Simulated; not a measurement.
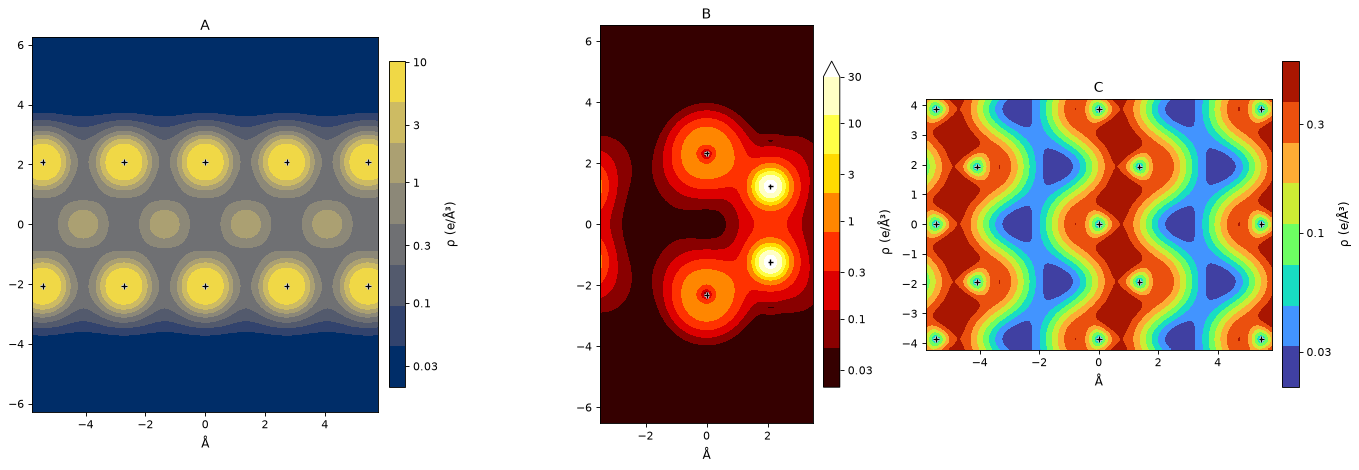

The valence pseudo-density of 3 systems, each on a plane through atoms (crosses mark nuclei in the plane).

Computed with an electronic-structure code, DFT PBE, scalar-relativistic, plane waves, PAW.

System 1: Si, the (101) plane of the conventional cell. Space group Fd-3m.

```
CELL_PARAMETERS angstrom
5.46968 0.00000 0.00000
0.00000 5.46968 0.00000
0.00000 0.00000 5.46968
ATOMIC_POSITIONS crystal
Si 0.25000 0.25000 0.25000
Si 0.75000 0.75000 0.25000
Si 0.75000 0.25000 0.75000
Si 0.25000 0.75000 0.75000
Si 0.00000 0.00000 0.00000
Si 0.50000 0.50000 0.00000
Si 0.50000 0.00000 0.50000
Si 0.00000 0.50000 0.50000
```

System 2: Ru (slab), the (11̄0) plane of the calculation cell, a cut from vacuum to vacuum. Computed without spin polarisation.

```cif
data_structure
_symmetry_space_group_name_H-M 'P 1'
_symmetry_Int_Tables_number 1
_cell_length_a 5.4401
_cell_length_b 5.4401
_cell_length_c 21.2968
_cell_angle_alpha 90.000
_cell_angle_beta 90.000
_cell_angle_gamma 120.000
_cell_volume 545.82
loop_
_atom_site_label
_atom_site_type_symbol
_atom_site_fract_x
_atom_site_fract_y
_atom_site_fract_z
_atom_site_occupancy
Ru1 Ru 0.16667 0.33333 0.39912 1
Ru2 Ru 0.16667 0.83333 0.39912 1
Ru3 Ru 0.66667 0.33333 0.39912 1
Ru4 Ru 0.66667 0.83333 0.39912 1
Ru5 Ru 0.33333 0.16667 0.49643 1
Ru6 Ru 0.33333 0.66667 0.49643 1
Ru7 Ru 0.83333 0.16667 0.49643 1
Ru8 Ru 0.83333 0.66667 0.49643 1
Ru9 Ru 0.16667 0.33333 0.59374 1
Ru10 Ru 0.16667 0.83333 0.59374 1
Ru11 Ru 0.66667 0.33333 0.59374 1
Ru12 Ru 0.66667 0.83333 0.59374 1
```

System 3: GaS (slab), the (110) plane of the calculation cell, a cut from vacuum to vacuum. 

```yaml
crystal:
  lattice:
    - [3.62911, 0.00000, 0.00000]
    - [-1.81455, 3.14290, 0.00000]
    - [0.00000, 0.00000, 35.24885]
  atoms:
    - { symbol: S, position: [0.33333, 0.66667, 0.43421] }
    - { symbol: Ga, position: [0.66667, 0.33333, 0.46494] }
    - { symbol: Ga, position: [0.66667, 0.33333, 0.53506] }
    - { symbol: S, position: [0.33333, 0.66667, 0.56579] }
```

### Which map belongs to which system?

Panel A is system 2, Ru: the plane holds Ru. Ru–Ru (2.72 Å): the density is about 0.38 e/Å³ at the midpoint. Panel B is system 3, GaS: the plane holds S and Ga. Ga–S (2.36 Å): ρ is about 0.54 e/Å³ halfway. Panel C is system 1, Si: the plane holds Si. Si–Si (2.37 Å): the density is about 0.56 e/Å³ at the midpoint.

Wall times: PBE cell relaxation (2 runs, 2 to 4 atoms), 1.9 to 58 s each on 1 to 2 threads; PBE relaxation (12 atoms), 85 s on 2 threads. They ran on various AMD EPYC and Intel Xeon processors. Launch command of the longest: `dft run input.yaml --threads 2 --pin off --max-ram 5120MiB --backend cpu --events-out ev --progress --plain --runs-dir out`. The times give a sense of scale, and aren't a controlled comparison. The hosts were shared, so the times are rough. The program was a development build.
